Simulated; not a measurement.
# Run report: Ti, single-point calculation (part 2 of 2)

Continued. System: Ti (P6₃/mmc, 2 atoms in the cell). Method: DFT, PBE, PAW with the program's default frozen-core files, scalar-relativistic, spin-polarised; cutoff 420 eV, 13×13×7 k-mesh, Fermi–Dirac smearing of 0.05 eV, collinear spins. The structure derives from an entry of the Crystallography Open Database. It belongs to a series of runs on one base structure; here: free moments from the typed start, PAW files.

Geometry of the input (Å; fractional positions):
```
2.9500  0.0000  0.0000
-1.4750  2.5548  0.0000
0.0000  0.0000  4.6800
Ti 0.3333  0.6667  0.2500
Ti 0.6667  0.3333  0.7500
```

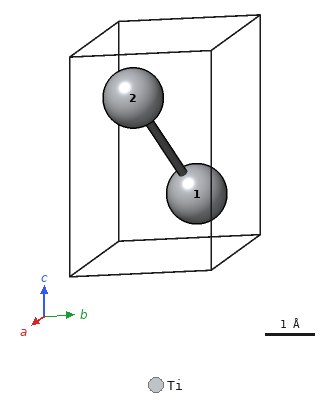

Figure 1. The structure (ball-and-stick view of the cell of the calculation, seen slightly off an axis; atoms are numbered from 1 in the order of the input).

Output, continued:
```
--- Stress (GPa, compression-positive) ---
       -1.407319       0.000000       0.000000
       -0.000000      -1.407319      -0.000000
        0.000000      -0.000000      -1.669941
  P = ⅓ Tr σ = -1.4949 GPa (-14.949 kbar)
--- Band table (eV; the first three rows and the last of 168) ---
  k-point 0 ↑: bands = ["-43.6983", "-43.5693", "-20.2853", "-19.6704", "-19.6704", "-19.6101", "-19.5745", "-19.5745", "6.9909", "10.4945", "13.8494", "13.9133", "13.9133", "14.0115", "14.3992", "14.3992", "14.7537"]
  k-point 1 ↑: bands = ["-43.6919", "-43.5757", "-20.2531", "-19.6657", "-19.6657", "-19.6449", "-19.5793", "-19.5793", "7.1601", "10.3972", "13.5829", "13.8400", "13.8400", "13.9188", "14.3101", "14.3101", "14.9342"]
  k-point 2 ↑: bands = ["-43.6742", "-43.5938", "-20.1622", "-19.7415", "-19.6524", "-19.6524", "-19.5926", "-19.5926", "7.6482", "10.0034", "13.1882", "13.6711", "13.7554", "13.7554", "14.1063", "14.1063", "15.3170"]
  k-point 83 ↓: bands = ["-43.5593", "-43.5565", "-20.1089", "-20.1027", "-19.9426", "-19.8967", "-19.7104", "-19.7007", "11.6889", "11.7299", "12.1908", "12.3238", "12.8843", "12.9936", "14.6527", "14.9782", "16.2173"]
--- Löwdin populations: 2 sites ---
  site symbol       q [e]    m [muB]
     0     Ti     11.8624    -0.0000
     1     Ti     11.8624    -0.0000
  spilling = 0.011471 (of n_electrons = 24.000000)
```

File populations.tsv:
```
# site	symbol	l	j	q_up	q_dn
# orbitals = lowdin
# n_electrons = 24.000000
# spilling = 0.011471
0	Ti	0_3S	-	0.964190	0.964190
0	Ti	0_4S	-	0.469877	0.469877
0	Ti	1_3P	-	2.994533	2.994533
0	Ti	2_3D	-	1.502574	1.502576
1	Ti	0_3S	-	0.964190	0.964190
1	Ti	0_4S	-	0.469877	0.469877
1	Ti	1_3P	-	2.994533	2.994533
1	Ti	2_3D	-	1.502574	1.502576
```

File rho_z.tsv:
```
# z_ang	rho[e/angstrom^3]	rho_spin[e/angstrom^3]
# format = dft-planar-average/11
# lattice	2.950000000	0.000000000	0.000000000
# lattice	-1.475000000	2.554774941	0.000000000
# lattice	0.000000000	0.000000000	4.680000000
# sites	2
# site	22	0.000000000	1.703183294	1.170000000
# site	22	1.475000000	0.851591647	3.510000000
0.000000	1.887591e-1	-1.215457e-7
0.146250	1.964155e-1	-1.336138e-7
0.292500	2.260097e-1	-1.706263e-7
0.438750	3.108925e-1	-2.411981e-7
0.585000	5.026404e-1	-3.623099e-7
0.731250	8.082614e-1	-5.004891e-7
0.877500	1.148981e0	-5.707396e-7
1.023750	1.406196e0	-5.523810e-7
1.170000	1.499509e0	-5.264669e-7
1.316250	1.406196e0	-5.523810e-7
1.462500	1.148981e0	-5.707396e-7
1.608750	8.082614e-1	-5.004891e-7
1.755000	5.026404e-1	-3.623099e-7
1.901250	3.108925e-1	-2.411981e-7
2.047500	2.260097e-1	-1.706263e-7
2.193750	1.964155e-1	-1.336138e-7
2.340000	1.887591e-1	-1.215457e-7
2.486250	1.964155e-1	-1.336138e-7
2.632500	2.260097e-1	-1.706263e-7
2.778750	3.108925e-1	-2.411981e-7
2.925000	5.026404e-1	-3.623099e-7
3.071250	8.082614e-1	-5.004891e-7
3.217500	1.148981e0	-5.707396e-7
3.363750	1.406196e0	-5.523810e-7
3.510000	1.499509e0	-5.264669e-7
3.656250	1.406196e0	-5.523810e-7
3.802500	1.148981e0	-5.707396e-7
3.948750	8.082614e-1	-5.004891e-7
4.095000	5.026404e-1	-3.623099e-7
4.241250	3.108925e-1	-2.411981e-7
4.387500	2.260097e-1	-1.706263e-7
4.533750	1.964155e-1	-1.336138e-7
```

File v_z.tsv:
```
# z_ang	v_es[eV]	v_tot_up[eV]	v_tot_dn[eV]
# format = dft-planar-average/11
# xc	pbe
# density_cutoff_ev	1680
# datasets	Ti=:simpson_from_first_knot:soft
# lattice	2.950000000	0.000000000	0.000000000
# lattice	-1.475000000	2.554774941	0.000000000
# lattice	0.000000000	0.000000000	4.680000000
# sites	2
# site	22	0.000000000	1.703183294	1.170000000
# site	22	1.475000000	0.851591647	3.510000000
0.000000	1.273239e1	3.324711e0	3.324711e0
0.146250	1.235034e1	2.941734e0	2.941734e0
0.292500	1.099541e1	1.370495e0	1.370493e0
0.438750	8.739659e0	-1.452143e0	-1.452147e0
0.585000	6.152926e0	-4.831106e0	-4.831113e0
0.731250	3.781492e0	-8.007530e0	-8.007538e0
0.877500	1.988024e0	-1.044078e1	-1.044079e1
1.023750	9.062882e-1	-1.193163e1	-1.193164e1
1.170000	5.483571e-1	-1.242316e1	-1.242316e1
1.316250	9.062882e-1	-1.193163e1	-1.193164e1
1.462500	1.988024e0	-1.044078e1	-1.044079e1
1.608750	3.781492e0	-8.007530e0	-8.007538e0
1.755000	6.152926e0	-4.831106e0	-4.831113e0
1.901250	8.739659e0	-1.452143e0	-1.452147e0
2.047500	1.099541e1	1.370495e0	1.370493e0
2.193750	1.235034e1	2.941734e0	2.941734e0
2.340000	1.273239e1	3.324711e0	3.324711e0
2.486250	1.235034e1	2.941734e0	2.941734e0
2.632500	1.099541e1	1.370495e0	1.370493e0
2.778750	8.739659e0	-1.452143e0	-1.452147e0
2.925000	6.152926e0	-4.831106e0	-4.831113e0
3.071250	3.781492e0	-8.007530e0	-8.007538e0
3.217500	1.988024e0	-1.044078e1	-1.044079e1
3.363750	9.062882e-1	-1.193163e1	-1.193164e1
3.510000	5.483571e-1	-1.242316e1	-1.242316e1
3.656250	9.062882e-1	-1.193163e1	-1.193164e1
3.802500	1.988024e0	-1.044078e1	-1.044079e1
3.948750	3.781492e0	-8.007530e0	-8.007538e0
4.095000	6.152926e0	-4.831106e0	-4.831113e0
4.241250	8.739659e0	-1.452143e0	-1.452147e0
4.387500	1.099541e1	1.370495e0	1.370493e0
4.533750	1.235034e1	2.941734e0	2.941734e0
```

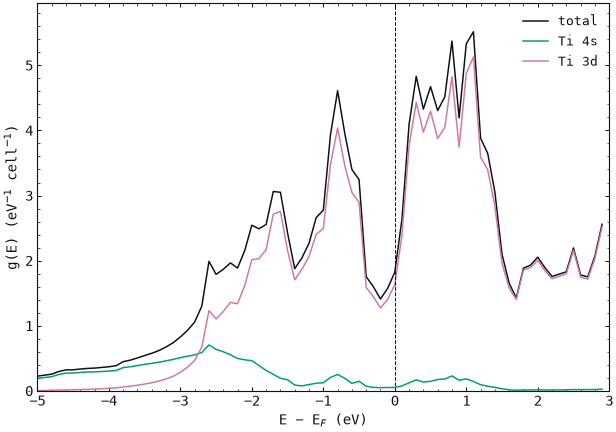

Figure 2. Density of states (projected on Löwdin-orthogonalised atomic shells), with energies from the Fermi level. There are states at the Fermi level: a metal at this level of theory.

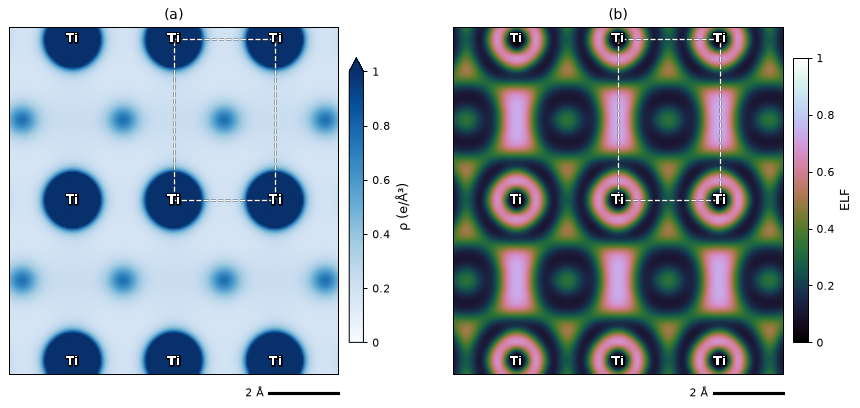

Figure 3. (a) valence pseudo-density; (b) electron localisation function on the (100) plane of the conventional cell. The section cuts through Ti sites. Ti–Ti (2.95 Å): ρ at the midpoint is about 0.19 e/Å³; the ELF is about 0.25 at the midpoint (no localised pair between them). Away from the nuclei the density in this plane falls to 0.17 e/Å³ at its lowest. The strong features right at Ti lie inside the PAW spheres (semicore, d or f shells) and say nothing about bonding. In a PAW calculation such maps are meaningful between the atoms, not at the nuclei.

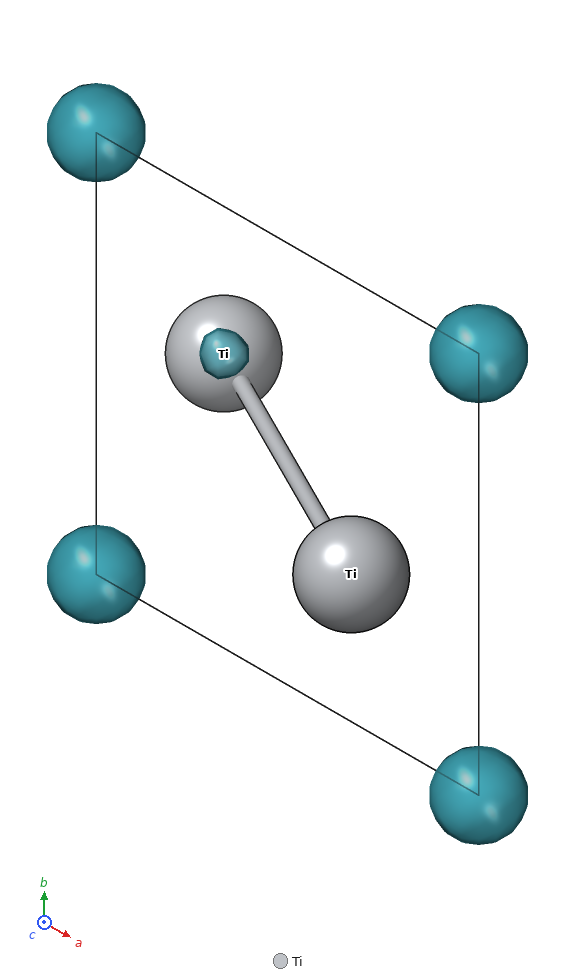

Figure 4. Isosurface of the electron localisation function at 0.7 (cyan), seen along the c axis. Only the valence region is drawn (cores and ρ < 0.01 e/Å³ removed). Sticks mark near contacts. The outline is the cell set on symmetry axes. Values along some short contacts: Ti–Ti (2.89 Å): the ELF is about 0.20 at the midpoint (no localised pair between them). Ti–Ti (2.95 Å): the ELF is about 0.25 at the midpoint (no shared electron pair).

Cost: the run behind this (2 atoms in its input) took 21 s of wall time on one thread of Arm Neoverse N1, with a peak memory of 0.34 GiB. Launch command: `dft run input.yaml --threads 1 --pin off --max-ram 3072MiB --backend cpu --events-out ev --progress --plain --runs-dir out`. The host was shared with other jobs. The program was a development build.
